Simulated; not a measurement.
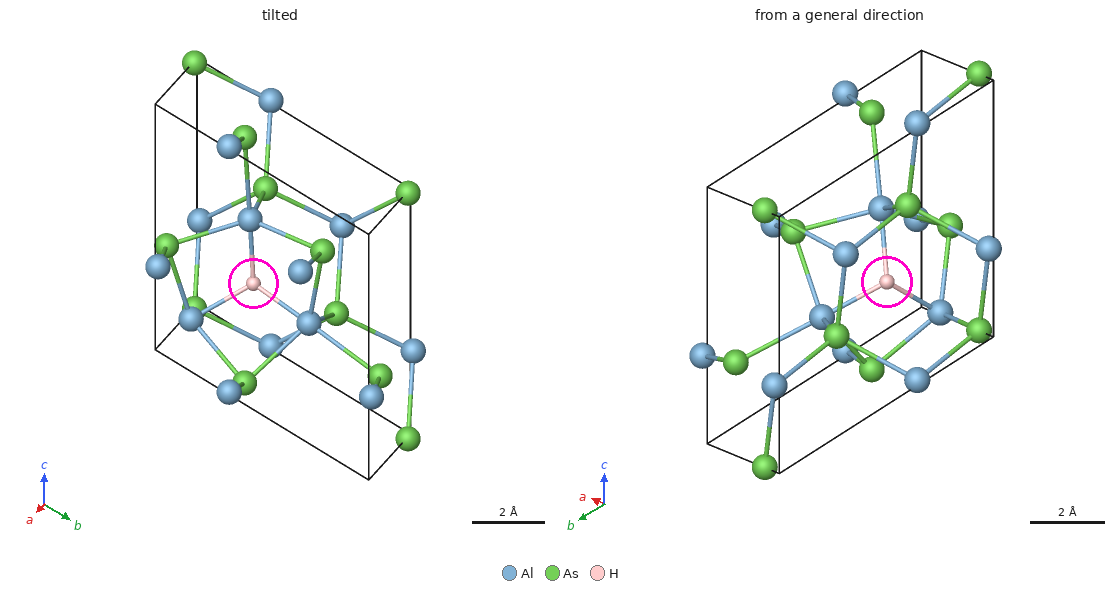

Shown here is a ball-and-stick view of the crystal, taken slightly off an axis and from a general direction. Thin lines show the supercell, with boundary atoms drawn in all their periodic places. The host is AlAs, in a cell of 12 sites, and the cell carries a charge of -1. A ring marks the defect's site.

> Describe the defect.

An interstitial hydrogen atom. It is bonded to three Al in a trigonal pyramidal arrangement at about 2.0 Å.

The atoms were relaxed in the host's cell with the program, DFT PBE, scalar-relativistic, plane waves, PAW.

Cost: the PBE relaxation behind this took 18 s of wall time on 4 threads of Intel Xeon at 2.5 GHz (Skylake/Cascade Lake). Shared machine; development build.
